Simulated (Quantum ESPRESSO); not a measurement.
# GaN: 7 runs along one coordinate

System: GaN (F-43m, 2 atoms in the cell).
Method: Kohn-Sham DFT of a periodic cell, vdW-DF, PseudoDojo 0.4.1 SR PBE standard, no spin polarisation (Quantum ESPRESSO 7.5).

The 7 runs differ only in the geometry, by an even scaling of the cell at fixed fractional positions. The structure derives from a Materials Project entry.

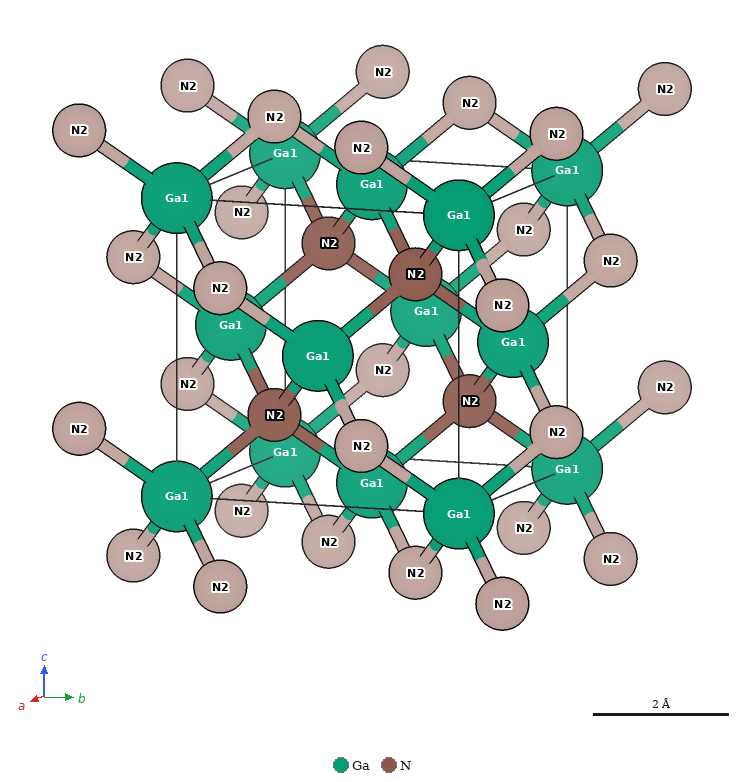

Figure 1. The structure of run 4 (ball-and-stick view of the cell 4 times as large as that of the calculation, set on its symmetry axes, seen slightly off an axis; neighbours outside the cell are drawn fainter; atoms are numbered from 1 in the order of the input).

## Input of run 4
```
&CONTROL
  calculation = 'scf'
  prefix = 'pwscf'
  outdir = './tmp'
  pseudo_dir = './pseudo'
  tprnfor = .true.
  tstress = .true.
  disk_io = 'low'
/
&SYSTEM
  ibrav = 0
  nat = 2
  ntyp = 2
  ecutwfc = 84
  nbnd = 15
  input_dft = 'vdw-df'
  occupations = 'smearing'
  smearing = 'fd'
  degauss = 0.00367493
/
&ELECTRONS
  conv_thr = 4d-10
  electron_maxstep = 120
  mixing_beta = 0.5
/
ATOMIC_SPECIES
Ga    69.7230 Ga.upf
N     14.0070 N.upf
CELL_PARAMETERS angstrom
   0.0000000000    2.2535006075    2.2535006075
   2.2535006075    0.0000000000    2.2535006075
   2.2535006075    2.2535006075    0.0000000000
ATOMIC_POSITIONS crystal
Ga     0.0000000000    0.0000000000    0.0000000000
N      0.2500000000    0.2500000000    0.2500000000
K_POINTS automatic
10 10 10 0 0 0
```

## File bands.in of run 4
```
&CONTROL
  calculation = 'bands'
  prefix = 'pwscf'
  outdir = './tmp'
  pseudo_dir = './pseudo'
  disk_io = 'low'
  verbosity = 'high'
/
&SYSTEM
  ibrav = 0
  nat = 2
  ntyp = 2
  ecutwfc = 84
  nbnd = 15
  input_dft = 'vdw-df'
  occupations = 'smearing'
  smearing = 'fd'
  degauss = 0.00367493
/
&ELECTRONS
  conv_thr = 1d-08
  electron_maxstep = 120
  mixing_beta = 0.5
  diago_full_acc = .true.
/
ATOMIC_SPECIES
Ga    69.7230 Ga.upf
N     14.0070 N.upf
CELL_PARAMETERS angstrom
   0.0000000000    2.2535006075    2.2535006075
   2.2535006075    0.0000000000    2.2535006075
   2.2535006075    2.2535006075    0.0000000000
ATOMIC_POSITIONS crystal
Ga     0.0000000000    0.0000000000    0.0000000000
N      0.2500000000    0.2500000000    0.2500000000
K_POINTS crystal
60
 0.0000000000  0.0000000000  0.0000000000 1
 0.0625000000  0.0000000000  0.0625000000 1
 0.1250000000  0.0000000000  0.1250000000 1
 0.1875000000  0.0000000000  0.1875000000 1
 0.2500000000  0.0000000000  0.2500000000 1
 0.3125000000  0.0000000000  0.3125000000 1
 0.3750000000  0.0000000000  0.3750000000 1
 0.4375000000  0.0000000000  0.4375000000 1
 0.5000000000  0.0000000000  0.5000000000 1
 0.5000000000  0.0625000000  0.5625000000 1
 0.5000000000  0.1250000000  0.6250000000 1
 0.5000000000  0.1875000000  0.6875000000 1
 0.5000000000  0.2500000000  0.7500000000 1
 0.4375000000  0.3125000000  0.7500000000 1
 0.3750000000  0.3750000000  0.7500000000 1
 0.3375000000  0.3375000000  0.6750000000 1
 0.3000000000  0.3000000000  0.6000000000 1
 0.2625000000  0.2625000000  0.5250000000 1
 0.2250000000  0.2250000000  0.4500000000 1
 0.1875000000  0.1875000000  0.3750000000 1
 0.1500000000  0.1500000000  0.3000000000 1
 0.1125000000  0.1125000000  0.2250000000 1
 0.0750000000  0.0750000000  0.1500000000 1
 0.0375000000  0.0375000000  0.0750000000 1
 0.0000000000  0.0000000000  0.0000000000 1
 0.0625000000  0.0625000000  0.0625000000 1
 0.1250000000  0.1250000000  0.1250000000 1
 0.1875000000  0.1875000000  0.1875000000 1
 0.2500000000  0.2500000000  0.2500000000 1
 0.3125000000  0.3125000000  0.3125000000 1
 0.3750000000  0.3750000000  0.3750000000 1
 0.4375000000  0.4375000000  0.4375000000 1
 0.5000000000  0.5000000000  0.5000000000 1
 0.5250000000  0.4500000000  0.5250000000 1
 0.5500000000  0.4000000000  0.5500000000 1
 0.5750000000  0.3500000000  0.5750000000 1
 0.6000000000  0.3000000000  0.6000000000 1
 0.6250000000  0.2500000000  0.6250000000 1
 0.5833333333  0.2500000000  0.6666666667 1
 0.5416666667  0.2500000000  0.7083333333 1
 0.5000000000  0.2500000000  0.7500000000 1
 0.5000000000  0.2857142857  0.7142857143 1
 0.5000000000  0.3214285714  0.6785714286 1
 0.5000000000  0.3571428571  0.6428571429 1
 0.5000000000  0.3928571429  0.6071428571 1
 0.5000000000  0.4285714286  0.5714285714 1
 0.5000000000  0.4642857143  0.5357142857 1
 0.5000000000  0.5000000000  0.5000000000 1
 0.4821428571  0.4821428571  0.5357142857 1
 0.4642857143  0.4642857143  0.5714285714 1
 0.4464285714  0.4464285714  0.6071428571 1
 0.4285714286  0.4285714286  0.6428571429 1
 0.4107142857  0.4107142857  0.6785714286 1
 0.3928571429  0.3928571429  0.7142857143 1
 0.3750000000  0.3750000000  0.7500000000 1
 0.6250000000  0.2500000000  0.6250000000 1
 0.5937500000  0.1875000000  0.5937500000 1
 0.5625000000  0.1250000000  0.5625000000 1
 0.5312500000  0.0625000000  0.5312500000 1
 0.5000000000  0.0000000000  0.5000000000 1
```

Command:
```bash
OMP_NUM_THREADS=1 pw.x -in pw.in > pw.out
OMP_NUM_THREADS=1 pw.x -in bands.in > bands.out
```

Lattice vectors (Å) and fractional positions of run 4:
```
   0.000000    2.253501    2.253501
   2.253501    0.000000    2.253501
   2.253501    2.253501    0.000000
Ga  0.000000  0.000000  0.000000
N   0.250000  0.250000  0.250000
```

Run 3 has the same physical settings and fractional positions; its lattice vectors (Å) are:
```
   0.000000    2.238376    2.238376
   2.238376    0.000000    2.238376
   2.238376    2.238376    0.000000
```

## Results, with one run withheld

| run | volume per atom (Å³) | free energy per atom, from the lowest run given (meV) | pressure (GPa) | gap on the mesh (eV) |
| --- | --- | --- | --- | --- |
| 1 | 10.757 | 89.05 | 23.88 | 2.30 |
| 2 | 10.986 | 58.69 | 18.68 | 2.16 |
| 3 | 11.215 | ? | ? | ? |
| 4 | 11.444 | 18.50 | 9.74 | 1.88 |
| 5 | 11.673 | 7.33 | 5.93 | 1.75 |
| 6 | 11.902 | 1.33 | 2.49 | 1.61 |
| 7 | 12.131 | 0.00 | −0.61 | 1.48 |

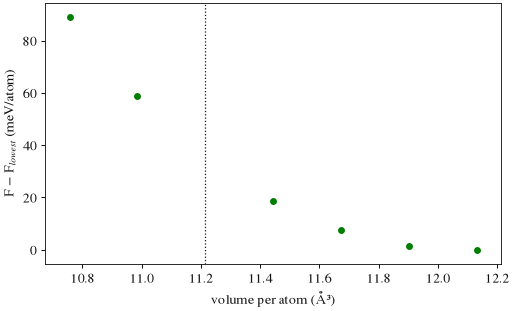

Figure 2. Free energy per atom of the runs given; the dotted line marks run 3.

What should run 3 give?

A cubic polynomial in V^(−2/3) (the Birch–Murnaghan form), fitted to the 6 runs given, misses them by under 0.01 meV per atom. With x = V^(−2/3) − 0.19668 Å⁻², it reads F = 17.268 + 5126.6 x + 3.8145e+05 x² + 4.1344e+05 x³ (meV per atom). At run 3 it gives 35.41 meV per atom, and the run itself gives 35.41. The slope of the fit gives a pressure −dF/dV of 13.98 GPa there, and the run prints 13.98 GPa. The fit has its minimum at 12.085 Å³ per atom, where V d²F/dV² gives 158 GPa: the bulk modulus at this level, since symmetry fixes the shape and the positions. The gap on the mesh goes, without turning, from 2.30 eV in run 1 to 1.48 eV in run 7; run 3 has 2.02 eV. These are gaps of this functional on this mesh, which can miss the band edges; they aren't the measured gap.

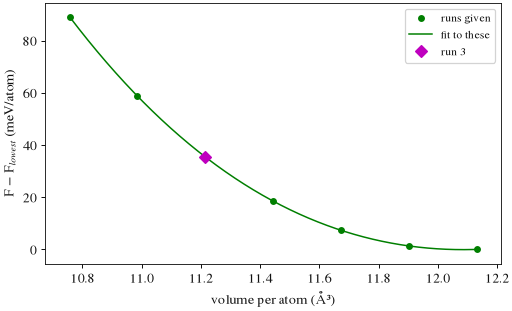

Figure 3. The fit and the withheld run.

## Some lines of the output (run 3)
```
[...]
     number of k points=    47  Fermi-Dirac smearing, width (Ry)=  0.0037
     total energy              =    -174.22472946 Ry
     total energy              =    -174.40195082 Ry
     total energy              =    -174.42172954 Ry
     total energy              =    -174.42205722 Ry
     total energy              =    -174.42206852 Ry
     total energy              =    -174.42207789 Ry
     total energy              =    -174.42207767 Ry
     total energy              =    -174.42207769 Ry
     the Fermi energy is    11.9872 ev
!    total energy              =    -174.42207772 Ry
     The total energy is F=E-TS. E is the sum of the following terms:
     Computing stress (Cartesian axis) and pressure
          total   stress  (Ry/bohr**3)                   (kbar)     P=      139.85
```

Notes: Also noted for this run: potentials made for another functional. Notes on the run: negative rho. Points of doubt noted for this run: potentials made for another functional.

Wall-clock times with 2 atoms in the input: vdW-DF single point (6 runs), 79 to 84 s each; vdW-DF band structure, 2.7 min. They ran on one thread of Arm Neoverse V1. The times give a sense of scale, and aren't a controlled comparison. The hosts were shared with other jobs, which can slow a run.
